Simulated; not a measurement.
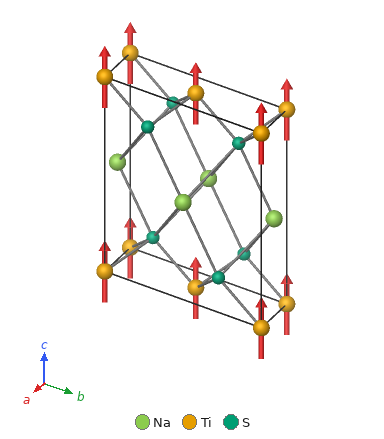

Structure drawing (ball-and-stick), viewed slightly off an axis. The parallelepiped is the cell (the run's own, in a reduced setting). Arrows are the site magnetic moments above 0.25 μB (those induced on non-metal atoms are left out); longer means larger, and red and blue are up and down (without spin-orbit coupling the axis itself is arbitrary).

This is the lowest state found for NaTiS₂. Results below were computed with DFT, PAW plane waves, r2SCAN; the settings were a 500 eV plane-wave basis, k-points about 0.36 Å⁻¹ apart, Fermi-Dirac smearing of 0.1 eV, collinear spins.

### Characterise the magnetic order.

Ferromagnetic (within this cell). Site moments: 2 Ti +0.6 μB. The net spin moment of the whole cell is 1.7 μB, including what lies between the atoms and on sites without an arrow.

The model is a structure as deposited in the Crystallography Open Database, scaled to 99.7 % of the listed volume; its atoms and cell weren't optimised. It went into a calculation with the program.

At this level of theory the cell isn't at rest (compressed, at 13 GPa and force components up to 3.4 eV/Å), so its distances can differ from those at equilibrium, the more so the softer the solid, and its magnetic state may change on relaxation.

The run behind this (8 atoms in its input) needed 2.3 min on one thread (processor not recorded). The program was a development build.
